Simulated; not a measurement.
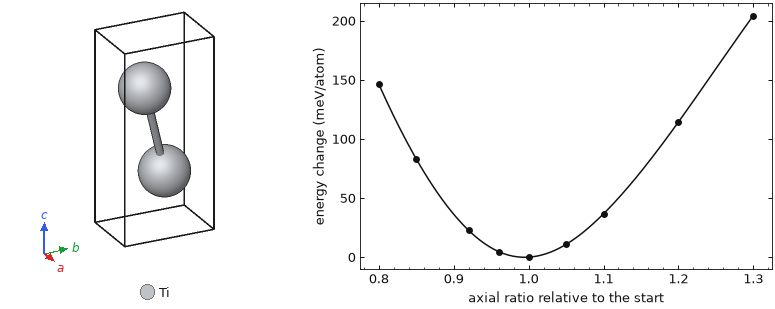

The plot gives the computed energy change against relative axial ratio for Ti, space group P6_3/mmc (No. 194). The cell is drawn beside the plot.

The given structure:
```xyz
2
Lattice="2.9500 0.0000 0.0000 -1.4750 2.5548 0.0000 0.0000 0.0000 4.6860" Properties=species:S:1:pos:R:3 pbc="T T T"
Ti    0.0000    1.7032    1.1715
Ti    1.4750    0.8516    3.5145
```

Method: deformation of a crystal at fixed volume, lengths along the axis scaled against those across it, fractional coordinates fixed, by plane-wave density functional theory with PAW datasets, free energies less that of the undisturbed cell, pressure positive in compression; scalar-relativistic. Level: PBEsol, no spin polarisation.

wave cutoff 420 eV; k mesh 24×24×12; occupations Gaussian; smearing width 0.15 eV; k shift (0, 0, 0) (mesh steps); start as given; path axial; axis direction (0, 0, 1) (Cartesian unit vector).

From this curve and the settings, what does the calculation give for the pressure at the same points?

The pressure goes from −4.484 GPa at relative axial ratio 0.80 to −5.175 GPa at 1.30, not monotonically, with a low of −5.865 GPa at 1.00.

| axial ratio relative to the start | pressure (GPa) |
| --- | --- |
| 0.80 | −4.484 |
| 0.85 | −5.001 |
| 0.92 | −5.547 |
| 0.96 | −5.763 |
| 1.00 | −5.865 |
| 1.05 | −5.856 |
| 1.10 | −5.794 |
| 1.20 | −5.700 |
| 1.30 | −5.175 |

Note: reference crystal is not relaxed; the atomic fractions, and in a volume scan the shape, are frozen while scaling, which makes layered, chain and framework solids too stiff.

Time and hardware: 9 of the runs behind this (PBEsol single point; inputs of 2 atoms) took 8.8 to 13 s of wall time each (median 10 s), on one thread of Intel Xeon Platinum 8488C (Sapphire Rapids). Launch command: `dft run input.yaml --threads 1 --pin off --max-ram 2560MiB --backend cpu --events-out ev --progress --plain --runs-dir out`. The hosts were shared, so the times are rough. The program was a development build.
